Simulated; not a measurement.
## Geometry relaxation of Ag12I (part 2 of 2)

The same run, continued: Ag12I (slab, 13 atoms in the cell); DFT PBE+D3(BJ), scalar-relativistic, plane waves, PAW, no spin polarisation; cutoff 420 eV, 6×6×1 k-mesh, Gaussian smearing of 0.1 eV. The structure derives from an entry of the Crystallography Open Database. The input holds or restrains some coordinates.

Geometry of the input (Å; fractional positions):
```
4.9888  0.0000  0.0000
-2.4944  4.3205  0.0000
0.0000  0.0000  26.0553
Ag -0.0000  0.3333  0.3262
Ag 0.3333  0.0000  0.3262
Ag 0.6667  0.6667  0.3262
Ag 0.3333  0.3333  0.4165
Ag 0.6667  0.0000  0.4165
Ag -0.0000  0.6667  0.4165
Ag 0.6667  0.3333  0.5062
Ag 0.0000  0.0000  0.5062
Ag 0.3333  0.6667  0.5062
Ag -0.0000  0.3333  0.5968
Ag 0.3333  0.0000  0.5968
Ag 0.6667  0.6667  0.5968
I  0.3333  0.6667  0.6858
```

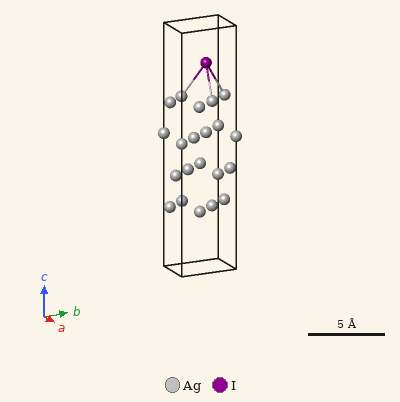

**Figure 1.** The geometry at step 2 of the log (ball-and-stick view of the cell of the calculation, with the vacuum cut short, seen slightly off an axis; bonded neighbours outside the cell are drawn too).

**The program's output, continued**
```
relax step   4: F+E_penalty+E_count = -98604.51565306 eV  Δ(F+E_penalty+E_count) = -1.041e-7 eV  max|allowed force component| = 8.838e-3 eV/Å  Δτ_max = 0.0000 Å  (3 SCF iters, accepted)
WARN: The output density's exchange-correlation potential varies sharply where the density is thin. Do not read a vacuum level from v_tot or v_xc, or from such a field of the output density. On a cell that repeats whose density bears no net charge and no dipole along the vacuum's axis use v_es (v_loc + v_h of the components); under efield.dipole_correction with no amplitude use v_es + v_field, which holds any external_charges[].barrier, or the levels of the report's work_function block, which leave it out; under a non-zero efield.amplitude the vacuum is tilted and has no level; on a cell that repeats and bears such a dipole with no correction it is tilted too, and efield.dipole_correction with no amplitude gives each side of its ramp a level where efield: is served; in a cell that repeats whose density bears a net charge (total_charge, or a fill off its count) it is curved and has none; of a slab under crystal.periodic whose density bears no net charge use v_es, which has a level on each side, short of where the two are joined; of another it falls or rises all the way out and has none; of a slab beside external_charges read slab_vacuum_level instead, which it has where they leave it neutral. The grid or the basis barely resolves most such structure, and the values can differ between equally converged runs; as a rule a tighter scf.convergence.dr2_threshold does not remove it. Where the density itself ripples (under the LDA too) a higher basis.ecutwfc lessens it. The files hold the spikes' plane waves up to the density's cutoff. Files: v_tot_of_output_density and the like, and their columns of v_z.tsv (output.write_potential); v_xc_of_output_density and the like, and their columns of v_comp_z.tsv (output.write_potential_components). Measured: with its Gaussian average of σ = 0.25 Å subtracted twice, the exchange-correlation potential is over 0.1 eV at 156 of the grid points where the equally averaged density (valence and model cores) is under 1e-3 e/Å³, and 0.255 eV at the most among them, at an averaged density of 9.1e-4 e/Å³. The input density's (outcome.potential() and, of a run that writes arrays, v_tot and v_xc) is over 0.1 eV, so measured, at 156 points of its own thin density, 0.255 eV at the most. See output.write_potential in the manual, Limitations
SCF converged after 3 iterations
Free energy (F): -98604.515653 eV
Harris-Foulkes:  -98604.515653 eV  (|F-HF|=7.79e-9)
Internal energy: -98604.503648 eV  (E = F + TS)
E sigma→0 (E₀):  -98604.509650 eV
Entropy (-TS):   -0.012005 eV (-0.923 meV/atom)
Fermi energy:    4.110536 eV
Dipole field:    D = -0.022957 V/Å  (p = -0.071248 e·Å, saw-weighted, corrected)
Work function:   Φ+ = 4.9834 eV   Φ− = 4.3852 eV
Levels:          The Fermi level and band energies are counted from a zero that moves with the ramp; work functions are not
--- Per-component energies (eV) ---
  E_band       = -6214.728219
  E_kinetic    = 6520.129188
  E_local      = -434666.634998  (includes V_loc(G=0)·N_el)
  E_nonlocal   = 870.448312
  E_hartree    = 214684.757595
  E_xc         = -2345.787391
  E_vxc        = -2946.259680  (∫ρ·V_xc dr)
  E_paw        = -51642.140182  (= ΣΔE_a)
  E_vpaw       = -5357.624211  (= ΣTr[D̂ρ^β])
  E_aug_tail   = 0.003824  (compensation charges beyond the density's cutoff)
  E_efield     = 0.000818  (sawtooth field / dipole correction)
  E_vefield    = -4.274083  (∫n·V_field dr)
  E_ewald      = 167980.689313
  E_disp       = -5.970126  (pairwise vdW)
  E_smearing   = -0.012005  (= −TS)
  E_closure    = -0.000000  (closes the sum)
  Σ components = -98604.515653   (vs F -98604.515653, Δ=0.00e0)
--- Forces (eV/Å), atoms counted from 1 ---
  atom   1  Ag     0.01428237     0.02473779    -0.00963865
  atom   2  Ag     0.01428237    -0.02473779    -0.00963865
  atom   3  Ag    -0.02856474    -0.00000000    -0.00963865
  atom   4  Ag     0.03072843    -0.05322321     0.00862906
  atom   5  Ag     0.03072843     0.05322321     0.00862906
  atom   6  Ag    -0.06145686    -0.00000000     0.00862906
  atom   7  Ag     0.00000000    -0.00000000    -0.00883829
  atom   8  Ag     0.00000000     0.00000000    -0.00883829
  atom   9  Ag     0.00000000    -0.00000000     0.00445865
  atom  10  Ag     0.00046267     0.00080137     0.00741124
  atom  11  Ag     0.00046267    -0.00080137     0.00741124
  atom  12  Ag    -0.00092535    -0.00000000     0.00741124
  atom  13  I     -0.00000000    -0.00000000    -0.00597793
  max |Σ_I F_I| component: 9.07e-6 eV/Å
--- Band table (eV; the first three rows and the last of 7) ---
  k-point 0: bands = ["-87.7813", "-87.7668", "-87.7668", "-87.7631", "-87.7542", "-87.6957", "-87.6868", "-87.6818", "-87.6818", "-87.5674", "-87.5540", "-87.5540", "-51.3129", "-51.2934", "-51.2916", "-51.2891", "-51.2891", "-51.2786", "-51.2786", "-51.2512", "-51.2505", "-51.2505", "-51.2441", "-51.2279", "-51.2279", "-51.2113", "-51.2109", "-51.2109", "-51.2036", "-51.1909", "-51.1909", "-51.1726", "-51.1410", "-51.1410", "-51.1367", "-51.1367", "-51.1306", "-51.1192", "-51.1192", "-51.0782", "-51.0778", "-51.0756", "-51.0756", "-51.0306", "-51.0193", "-51.0193", "-50.9875", "-50.9875", "-40.9982", "-40.9685", "-40.9685", "-40.8795", "-40.8795", "-8.6123", "-3.2742", "-2.4165", "-2.1591", "-1.9703", "-1.4510", "-1.4510", "-1.4404", "-1.4208", "-1.4148", "-1.4148", "-1.1148", "-1.1148", "-1.1003", "-1.0814", "-0.9143", "-0.9143", "-0.8666", "-0.8666", "-0.8342", "-0.6259", "-0.5737", "-0.5737", "-0.5281", "-0.5053", "-0.5053", "-0.4972", "-0.4972", "-0.4945", "-0.4625", "-0.4206", "-0.4206", "-0.3357", "-0.3357", "-0.2871", "-0.2592", "-0.2592", "-0.1284", "-0.1284", "-0.1086", "-0.1046", "0.3223", "0.3223", "0.3712", "0.3712", "0.4501", "0.4501", "0.4732", "0.4757", "0.5405", "0.5405", "0.5906", "0.7217", "0.7217", "0.8845", "0.8845", "1.0052", "1.0052", "1.1148", "1.1226", "1.1226", "1.1323", "1.1756", "1.1756", "1.9816", "2.5356", "2.5356", "3.8071", "5.7191", "7.5983", "7.5983", "7.7747", "7.7809", "7.7809", "7.8338", "8.2278", "8.4366", "8.5014", "8.5427", "8.5427", "8.9031", "8.9031", "8.9061", "9.5334", "9.6071", "9.8376", "9.8376", "10.2066", "10.2608", "10.2608", "10.2864", "10.7974", "11.0435", "11.0435"]
  k-point 1: bands = ["-87.7802", "-87.7675", "-87.7672", "-87.7624", "-87.7547", "-87.6947", "-87.6870", "-87.6824", "-87.6821", "-87.5663", "-87.5546", "-87.5544", "-51.3122", "-51.3078", "-51.3032", "-51.2881", "-51.2845", "-51.2722", "-51.2649", "-51.2542", "-51.2500", "-51.2457", "-51.2427", "-51.2297", "-51.2211", "-51.2142", "-51.2121", "-51.2022", "-51.1943", "-51.1923", "-51.1903", "-51.1717", "-51.1505", "-51.1439", "-51.1404", "-51.1377", "-51.1293", "-51.1248", "-51.1212", "-51.0956", "-51.0903", "-51.0549", "-51.0522", "-51.0296", "-51.0199", "-51.0197", "-50.9987", "-50.9905", "-40.9982", "-40.9685", "-40.9685", "-40.8795", "-40.8795", "-8.5929", "-3.0265", "-2.1895", "-1.9924", "-1.7812", "-1.7232", "-1.5865", "-1.5593", "-1.5293", "-1.4450", "-1.3257", "-1.2967", "-1.1773", "-1.1707", "-1.0986", "-1.0785", "-0.9930", "-0.9614", "-0.9278", "-0.7993", "-0.7217", "-0.6604", "-0.6434", "-0.6213", "-0.5212", "-0.4731", "-0.4518", "-0.4424", "-0.4020", "-0.3953", "-0.3746", "-0.3568", "-0.3195", "-0.3014", "-0.2404", "-0.2217", "-0.1377", "-0.1354", "0.0324", "0.0571", "0.0882", "0.1678", "0.2258", "0.3168", "0.3478", "0.3763", "0.4453", "0.4628", "0.5095", "0.5308", "0.6273", "0.6871", "0.7100", "0.7759", "0.7951", "0.8520", "0.9847", "1.0310", "1.1195", "1.1566", "1.1815", "1.2261", "1.2828", "1.3353", "2.3161", "2.4274", "2.5079", "4.2255", "5.0854", "5.8526", "6.1095", "6.2367", "6.6154", "7.1166", "7.4362", "7.7135", "8.4578", "8.8225", "8.8624", "9.1453", "9.3460", "9.4001", "9.5617", "9.7189", "9.7908", "10.2002", "10.2996", "10.4865", "10.6235", "10.9116", "11.0006", "11.2085", "11.5453", "11.8128"]
  k-point 2: bands = ["-87.7772", "-87.7697", "-87.7680", "-87.7609", "-87.7559", "-87.6921", "-87.6875", "-87.6842", "-87.6827", "-87.5635", "-87.5567", "-87.5551", "-51.3235", "-51.3033", "-51.2995", "-51.2962", "-51.2832", "-51.2711", "-51.2577", "-51.2475", "-51.2461", "-51.2367", "-51.2351", "-51.2332", "-51.2237", "-51.2142", "-51.2111", "-51.2046", "-51.1996", "-51.1794", "-51.1727", "-51.1708", "-51.1624", "-51.1592", "-51.1464", "-51.1415", "-51.1308", "-51.1272", "-51.1251", "-51.1082", "-51.0847", "-51.0332", "-51.0299", "-51.0282", "-51.0260", "-51.0213", "-51.0202", "-50.9993", "-40.9981", "-40.9685", "-40.9685", "-40.8795", "-40.8795", "-8.5539", "-2.3753", "-1.9782", "-1.8893", "-1.8422", "-1.6833", "-1.6315", "-1.5908", "-1.5870", "-1.5660", "-1.4347", "-1.4026", "-1.3762", "-1.3079", "-1.1935", "-1.0792", "-1.0559", "-1.0057", "-0.9481", "-0.9107", "-0.8792", "-0.7839", "-0.6997", "-0.6589", "-0.6168", "-0.5494", "-0.5044", "-0.4842", "-0.4078", "-0.3941", "-0.3246", "-0.2474", "-0.2210", "-0.1534", "-0.1319", "-0.0823", "-0.0474", "-0.0354", "0.0574", "0.1072", "0.1228", "0.1972", "0.2757", "0.3006", "0.3767", "0.4521", "0.4968", "0.5506", "0.5984", "0.6153", "0.7333", "0.7812", "0.8472", "0.9134", "0.9673", "1.0137", "1.0678", "1.1204", "1.1943", "1.2160", "1.2383", "1.3254", "1.3524", "1.6787", "2.0134", "2.4117", "2.8751", "3.0633", "3.7477", "4.8578", "5.0487", "5.2675", "5.6417", "6.0594", "6.3355", "7.1548", "7.6318", "8.4215", "9.0118", "9.1233", "9.2849", "9.5683", "9.9795", "10.3529", "10.4443", "10.8140", "11.1949", "11.4523", "11.5514", "11.6158", "11.7818", "12.0394", "12.1287", "12.5602"]
  k-point 6: bands = ["-87.7718", "-87.7718", "-87.7714", "-87.7583", "-87.7583", "-87.6893", "-87.6867", "-87.6867", "-87.6840", "-87.5584", "-87.5584", "-87.5584", "-51.3015", "-51.3015", "-51.2974", "-51.2897", "-51.2848", "-51.2848", "-51.2558", "-51.2558", "-51.2534", "-51.2356", "-51.2356", "-51.2218", "-51.2175", "-51.2175", "-51.2169", "-51.2076", "-51.2076", "-51.1940", "-51.1760", "-51.1583", "-51.1583", "-51.1498", "-51.1478", "-51.1478", "-51.1290", "-51.1290", "-51.1267", "-51.0823", "-51.0822", "-51.0822", "-51.0233", "-51.0233", "-51.0231", "-51.0118", "-51.0118", "-51.0117", "-40.9981", "-40.9685", "-40.9685", "-40.8795", "-40.8795", "-8.5245", "-1.9239", "-1.9239", "-1.9146", "-1.8814", "-1.8704", "-1.8704", "-1.7004", "-1.6926", "-1.6926", "-1.6222", "-1.6047", "-1.6047", "-1.3862", "-1.3853", "-1.3853", "-1.1551", "-1.1141", "-1.1141", "-0.7630", "-0.7150", "-0.7150", "-0.5231", "-0.5162", "-0.5162", "-0.3489", "-0.3489", "-0.3423", "-0.3083", "-0.2696", "-0.2696", "-0.0516", "-0.0516", "0.0739", "0.1166", "0.1305", "0.1305", "0.3256", "0.4693", "0.4693", "0.5472", "0.5472", "0.5830", "0.7009", "0.7009", "0.7567", "0.7695", "0.8179", "0.8179", "0.8828", "0.8828", "0.8876", "0.9527", "0.9717", "0.9717", "1.0007", "1.0406", "1.0406", "1.0428", "1.1898", "1.1898", "1.2448", "1.2577", "1.2577", "1.4931", "1.4931", "1.5642", "2.3900", "2.3900", "2.8206", "4.1098", "4.1098", "4.7105", "6.3973", "6.3973", "7.0151", "8.7845", "8.7845", "9.3186", "10.1582", "10.1582", "10.6929", "10.6929", "10.7632", "11.0540", "11.1682", "11.1682", "11.2836", "11.6315", "11.6315", "11.6911", "11.7933", "11.7933", "12.3228"]
--- Relaxed structure (4 steps of the walk, 4 accepted, 0 SCFs on fresh bases) ---
  F+E_penalty+E_count = -98604.51565306 eV   max|allowed force component| = 8.838e-3 eV/Å
  atoms:
    - { symbol: Ag, position: [-1.6666640290097234e-11, 0.33333333331666665, 0.32622924940000003] }
    - { symbol: Ag, position: [0.3333333333333333, 1.6666581220538875e-11, 0.32622924940000003] }
    - { symbol: Ag, position: [0.6666666666833334, 0.6666666666666667, 0.32622924940000003] }
    - { symbol: Ag, position: [0.33333333333333337, 0.3333333333166666, 0.4164898087] }
    - { symbol: Ag, position: [0.6666666666833334, 1.6666571968680335e-11, 0.4164898087] }
    - { symbol: Ag, position: [-1.6666557023370387e-11, 0.6666666666666666, 0.4164898087] }
    - { symbol: Ag, position: [0.6666666666666667, 0.3333333333333333, 0.5067305913625891] }
    - { symbol: Ag, position: [-2.846725704166103e-17, -9.607699251585745e-17, 0.5067305913625891] }
    - { symbol: Ag, position: [0.3333333333333334, 0.6666666666666667, 0.5056313943384302] }
    - { symbol: Ag, position: [-0.004982839294371766, 0.32835049403896155, 0.5961176631368429] }
    - { symbol: Ag, position: [0.3333333333333333, 0.004982839294371698, 0.5961176631368429] }
    - { symbol: Ag, position: [0.6716495059610386, 0.6666666666666667, 0.5961176631368429] }
    - { symbol: I, position: [0.3333333333333334, 0.6666666666666667, 0.685395528666618] }
```

**Trajectory as extended XYZ (Å, eV, eV/Å), 4 frames, from step=1 to step=4**
```
13
Lattice="4.9888 0.0000 0.0000 -2.4944 4.3205 0.0000 0.0000 0.0000 26.0553" Properties=species:S:1:pos:R:3:forces:R:3 step=1 energy=-98604.50176
Ag   -0.8315    1.4402    8.5000    0.0133   0.0230  -0.0083
Ag    1.6629    0.0000    8.5000    0.0133  -0.0230  -0.0083
Ag    1.6629    2.8803    8.5000   -0.0266   0.0000  -0.0083
Ag    0.8315    1.4402   10.8518    0.0194  -0.0336  -0.0071
Ag    3.3259    0.0000   10.8518    0.0194   0.0336  -0.0071
Ag   -1.6629    2.8803   10.8518   -0.0388   0.0000  -0.0071
Ag    2.4944    1.4402   13.1889    0.0000   0.0000   0.1795
Ag    0.0000    0.0000   13.1889    0.0000   0.0000   0.1795
Ag    0.0000    2.8803   13.1889    0.0000   0.0000  -0.0728
Ag   -0.8315    1.4402   15.5493   -0.1168  -0.2024  -0.1233
Ag    1.6629    0.0000   15.5493   -0.1168   0.2024  -0.1233
Ag    1.6629    2.8803   15.5493    0.2337   0.0000  -0.1233
I     0.0000    2.8803   17.8693    0.0000   0.0000   0.1304
13
Lattice="4.9888 0.0000 0.0000 -2.4944 4.3205 0.0000 0.0000 0.0000 26.0553" Properties=species:S:1:pos:R:3:forces:R:3 step=2 energy=-98604.50760
Ag   -0.8315    1.4402    8.5000    0.0149   0.0258  -0.0108
Ag    1.6629    0.0000    8.5000    0.0149  -0.0258  -0.0108
Ag    1.6629    2.8803    8.5000   -0.0298   0.0000  -0.0108
Ag    0.8315    1.4402   10.8518    0.0374  -0.0647   0.0279
Ag    3.3259    0.0000   10.8518    0.0374   0.0647   0.0279
Ag   -1.6629    2.8803   10.8518   -0.0747   0.0000   0.0279
Ag    2.4944    1.4402   13.2151    0.0000   0.0000  -0.1937
Ag    0.0000    0.0000   13.2151    0.0000   0.0000  -0.1937
Ag    0.0000    2.8803   13.1687    0.0000   0.0000   0.0000
Ag   -0.8507    1.4068   15.5135    0.0602   0.1043   0.1231
Ag    1.6437    0.0333   15.5135    0.0602  -0.1043   0.1231
Ag    1.7014    2.8803   15.5135   -0.1204   0.0000   0.1231
I     0.0000    2.8803   17.8363    0.0000   0.0000  -0.0329
13
Lattice="4.9888 0.0000 0.0000 -2.4944 4.3205 0.0000 0.0000 0.0000 26.0553" Properties=species:S:1:pos:R:3:forces:R:3 step=3 energy=-98604.51565
Ag   -0.8315    1.4402    8.5000    0.0143   0.0247  -0.0096
Ag    1.6629    0.0000    8.5000    0.0143  -0.0247  -0.0096
Ag    1.6629    2.8803    8.5000   -0.0286   0.0000  -0.0096
Ag    0.8315    1.4402   10.8518    0.0307  -0.0532   0.0086
Ag    3.3259    0.0000   10.8518    0.0307   0.0532   0.0086
Ag   -1.6629    2.8803   10.8518   -0.0615   0.0000   0.0086
Ag    2.4944    1.4402   13.2030    0.0000   0.0000  -0.0088
Ag    0.0000    0.0000   13.2030    0.0000   0.0000  -0.0088
Ag    0.0000    2.8803   13.1744    0.0000   0.0000   0.0044
Ag   -0.8439    1.4186   15.5320    0.0005   0.0008   0.0074
Ag    1.6505    0.0215   15.5320    0.0005  -0.0008   0.0074
Ag    1.6878    2.8803   15.5320   -0.0009   0.0000   0.0074
I     0.0000    2.8803   17.8582    0.0000   0.0000  -0.0060
13
Lattice="4.9888 0.0000 0.0000 -2.4944 4.3205 0.0000 0.0000 0.0000 26.0553" Properties=species:S:1:pos:R:3:forces:R:3 step=4 energy=-98604.51565
Ag   -0.8315    1.4402    8.5000    0.0143   0.0247  -0.0096
Ag    1.6629    0.0000    8.5000    0.0143  -0.0247  -0.0096
Ag    1.6629    2.8803    8.5000   -0.0286   0.0000  -0.0096
Ag    0.8315    1.4402   10.8518    0.0307  -0.0532   0.0086
Ag    3.3259    0.0000   10.8518    0.0307   0.0532   0.0086
Ag   -1.6629    2.8803   10.8518   -0.0615   0.0000   0.0086
Ag    2.4944    1.4402   13.2030    0.0000   0.0000  -0.0088
Ag    0.0000    0.0000   13.2030    0.0000   0.0000  -0.0088
Ag    0.0000    2.8803   13.1744    0.0000   0.0000   0.0045
Ag   -0.8439    1.4186   15.5320    0.0005   0.0008   0.0074
Ag    1.6505    0.0215   15.5320    0.0005  -0.0008   0.0074
Ag    1.6878    2.8803   15.5320   -0.0009   0.0000   0.0074
I     0.0000    2.8803   17.8582    0.0000   0.0000  -0.0060
```

**Key numbers**

- outcome: converged under the restraints of the input
- electrons treated: 245
- free energy: −98604.5157 eV
- work function, top face: 4.98 eV
- work function, bottom face: 4.39 eV
- Fermi energy: 4.111 eV
- gap on the k-point mesh: none (metallic)
- final volume: 561.60 Å³
- work function (upper face): 4.98 eV
- largest force (length of the vector) at the end, held atoms and coordinates included: 0.062 eV/Å
- hardware: 4 threads of Intel Xeon (Sapphire Rapids), 64 GiB of memory available, shared host
- wall time: 40 s (CPU time 2.6 min)
- peak memory: 2 GiB

**Notes**

Warnings of the run: the exchange-correlation potential is rough where the density is thin. The cell holds an odd number of electrons but the run has no spin polarisation.
